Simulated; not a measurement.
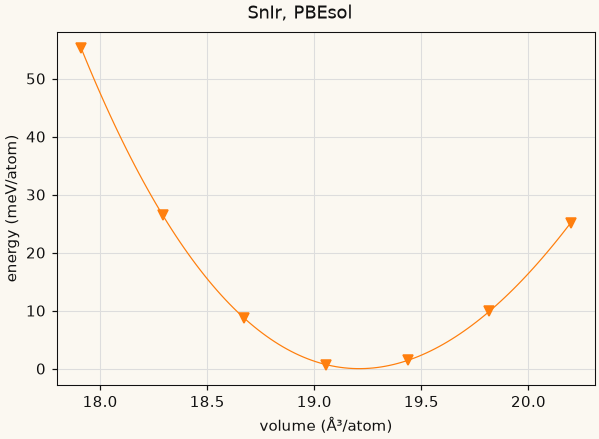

The figure shows the energy against volume for SnIr, space group P6_3/mmc (No. 194).

Cell as given: a = 3.980 Å, b = 3.980 Å, c = 5.556 Å, α = 90.00°, β = 90.00°, γ = 120.00°; 4 atoms.

Method: plane-wave DFT, no spin polarisation; energies at scaled volumes of the given cell, shape and fractions fixed, counted from the fit's minimum, third-order Birch-Murnaghan fit. Level: PBEsol.

k mesh 8×8×5; occupations Fermi–Dirac; smearing width 0.05 eV; potentials built-in PAW; wave cutoff 420 eV; density cutoff 1680 eV.

This calculation gives: equilibrium volume 19.21 Å³/atom and bulk modulus 175 GPa.

Now the level changes from PBEsol to LDA. What happens?

The equilibrium volume falls from 19.21 to 18.82 Å³/atom (−2.0 %) and the bulk modulus rises from 175 to 186 GPa (+6.3 %).

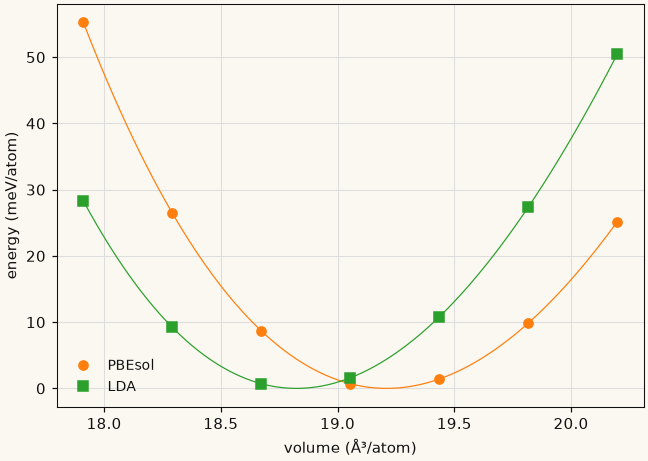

The two results together.

For both, limits of the calculation: the atomic fractions, and in a volume scan the shape, are frozen while scaling, which makes layered, chain and framework solids too stiff.

V0 and the bulk modulus come from third-order Birch–Murnaghan fits.

Wall-clock times with 4 atoms in the input: PBEsol single point (7 runs), 3.3 to 4.9 s each; LDA single point (7 runs), 3.3 to 4 s each; LDA equation of state, 26 s; PBEsol equation of state, 26 s. They ran on one thread of Intel Xeon at 2.3 GHz. Each time covers all that its run computed. The hosts were shared, so the times are rough. The program was a development build.
